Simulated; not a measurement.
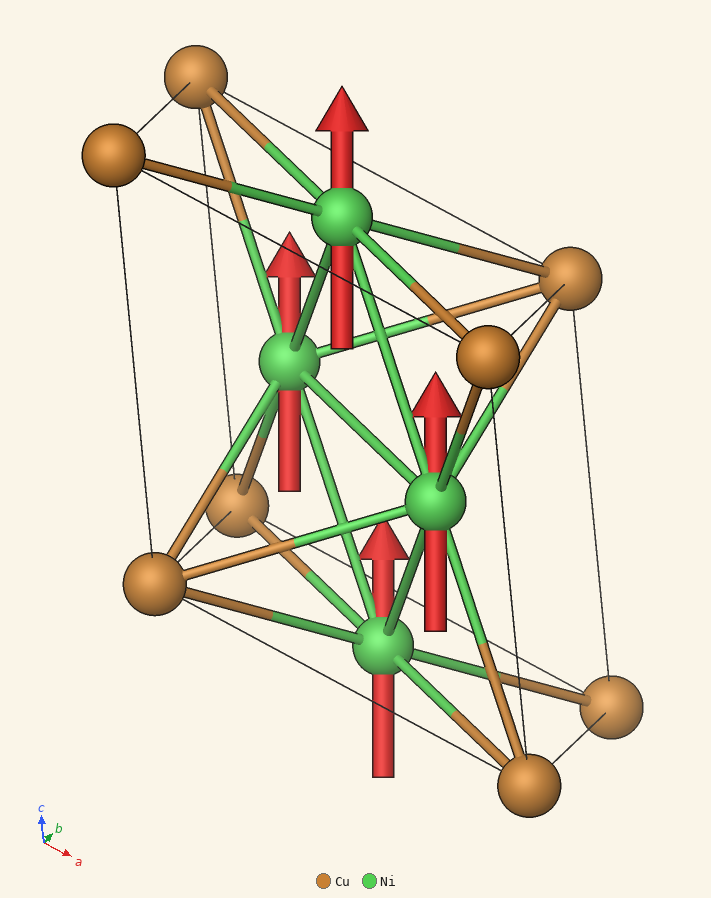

A ball-and-stick rendering, viewed slightly off an axis. The frame is the cell (the run's own, in a reduced setting); atoms at its boundary are shown with their periodic copies. Arrows are the site magnetic moments above 0.25 μB; longer means larger, and red and blue are up and down (without spin-orbit coupling the axis itself is arbitrary).

This is the state reached for CuNi$_{3}$. The numbers come from an electronic-structure code, DFT PBE, scalar-relativistic, plane waves, PAW, using a 420 eV plane-wave basis, k-points about 0.14 Å⁻¹ apart, Gaussian smearing of 0.2 eV, collinear spins.

Classify the order and state the moments.

Answer. Ferromagnetic (within this cell). Site moments: 3 Ni +0.5 to +0.6 μB. The net spin moment of the whole cell is 1.6 μB.

Its origin is a structure listed in the Materials Project. Earlier steps of the study may have refined or changed the cell and positions. A calculation with the program used it as input.

Time and hardware: a run of the PBE phonon calculation behind this needed 35 min (wall time) on 4 threads of Arm Neoverse V1, with a peak memory of 5.4 GiB. The host was shared with other jobs. The program was a development build.
